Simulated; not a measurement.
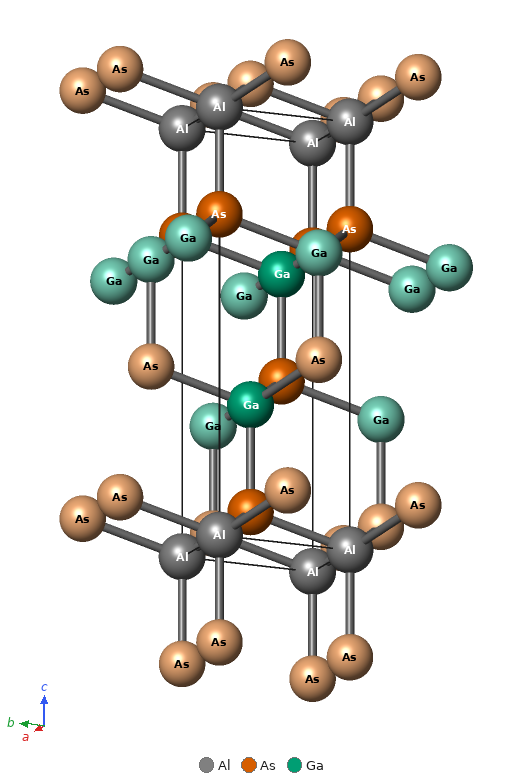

Structure drawing (ball-and-stick), viewed from a general direction. The parallelepiped is the conventional unit cell. The first bonded neighbours in the surrounding cells are also shown, in fainter colours.

AlGa$_{2}$As$_{3}$, space group P3m1 (No. 156), a = 4.01 Å, b = 4.01 Å, c = 9.82 Å, α = 90.00°, β = 90.00°, γ = 120.00°.

The calculation used DFT r2SCAN, scalar-relativistic, plane waves, PAW, with wavefunction cutoff 500 eV, a 12×12×4 grid in reciprocal space, Gaussian smearing of 0.02 eV, no spin polarisation.

Is it conducting or gapped at this level?

A semiconductor at this level, with a gap of 1.26 eV on the k-mesh (the true edges may lie between mesh points, so the gap can be somewhat smaller).

The model was built from a structure based on an entry of the Crystallography Open Database. The final geometry of a relaxation with the program, DFT r2SCAN, scalar-relativistic, plane waves, PAW is shown.

Timing: the r2SCAN cell relaxation behind this (6 atoms in its input) took 2.8 min on 2 threads of Arm Neoverse V2, with a peak memory of 0.87 GiB. The host was shared, so the time is rough. The program was a development build.
